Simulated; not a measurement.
System: a single 1H layer of MoTe2, 3 atoms in the cell.

```xyz
3
Lattice="3.5602 0.0000 0.0000 -1.7801 3.0833 0.0000 0.0000 0.0000 17.5241" Properties=species:S:1:pos:R:3 pbc="T T T"
Te    0.0000    2.0555    1.7900
Te    0.0000    2.0555   15.7341
Mo    0.0000    0.0000    0.0000
```

Level of theory: r2SCAN, all-electron LAPW, no spin polarisation, no spin-orbit coupling, 9×9×2 k mesh.

What will the band structure and density of states look like? The path is Γ–M–K–Γ.

The material is gapped. The gap along this path is 1.12 eV and direct: both edges lie at K. The top valence level at K is a single band, not degenerate (spin aside). The top valence band spans 0.9 eV and the lowest conduction band 2.0 eV. The direct gaps are 3.58 eV at Γ, 1.93 eV at M and 1.12 eV at K.

Spin-orbit coupling is left out, which matters for Te and Mo. The measured monolayer has a direct gap at K; the cell width and spin-orbit coupling decide how near Γ comes to the top. LDA, GGA and most meta-GGA functionals understate gaps.

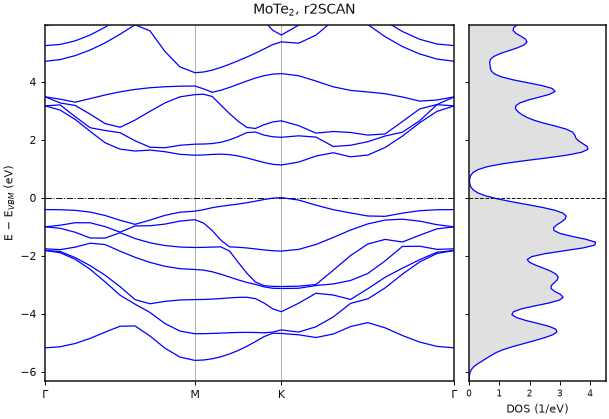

Band structure and density of states. Energies are counted from the top of the valence band. The DOS curve is built from the levels of the k mesh with Gaussians 0.55 eV wide, which also blur the band edges; ripples of that width can come from the mesh.

Cost: the r2SCAN band structure behind this (3 atoms in its input) needed 59 s of wall time on 2 threads of Intel Xeon Platinum 8259CL (Skylake/Cascade Lake), with a peak memory of 0.65 GiB. Command: `dft run input.yaml --threads 2 --pin off --max-ram 8192MiB --backend cpu --events-out ev --progress --plain --runs-dir out`. The host was shared, so the time is rough. The program was a development build.
